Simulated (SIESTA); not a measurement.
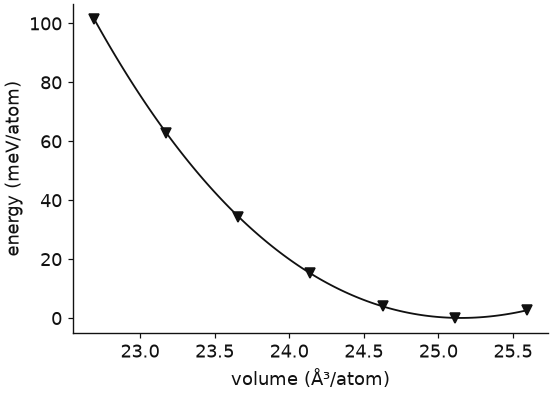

The picture above shows the energy against volume for Te₂Pt, space group P-3m1 (No. 164).

Cell as given: a = 4.010 Å, b = 4.010 Å, c = 5.201 Å, α = 90.00°, β = 90.00°, γ = 120.00°; 3 atoms.

Calculation (SIESTA 5.4.2): DFT in numerical atomic orbitals with pseudopotentials, no spin polarisation; energies at scaled volumes of the given cell, shape and fractions fixed, counted from the fit's minimum, third-order Birch-Murnaghan fit. Level: LDA.

k mesh 8×8×5; occupations Fermi–Dirac; smearing width 0.05 eV; potentials PseudoDojo 0.4 standard, converted to PSML, two zetas on semicore shells; program settings basis DZP, mesh cutoff 800 Ry.

This calculation gives: equilibrium volume 25.15 Å³/atom and bulk modulus 110 GPa.

Now the level changes from LDA to PBEsol. How do these quantities change?

The equilibrium volume rises from 25.15 to 25.58 Å³/atom (+1.7 %) and the bulk modulus hardly changes (110 and 109 GPa).

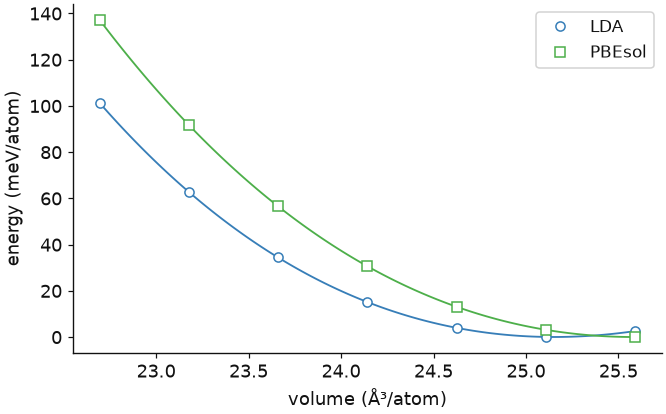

The two results together.

For LDA, limits of the calculation: mulliken charges of long orbitals; short basis over semicore shells; spin-orbit coupling left out, heavy elements; the atomic fractions, and in a volume scan the shape, are frozen while scaling, which makes layered, chain and framework solids too stiff.

For PBEsol, limits of the calculation: the fit and the printed pressures may not fully agree, or the minimum may lie near the end of the range; mulliken charges of long orbitals; short basis over semicore shells; spin-orbit coupling left out, heavy elements; the atomic fractions, and in a volume scan the shape, are frozen while scaling, which makes layered, chain and framework solids too stiff.

V0 and the bulk modulus come from third-order Birch–Murnaghan fits.

Wall-clock times with 3 atoms in the input: PBEsol single point (7 runs), 48 to 56 s each; LDA single point (7 runs), 52 to 62 s each; PBEsol equation of state, 6.1 min; LDA equation of state, 6.6 min. They ran on one thread of Arm Neoverse V1 or Arm Neoverse V2. The times give a sense of scale, and aren't a controlled comparison. The hosts were shared with other jobs, which can slow a run.
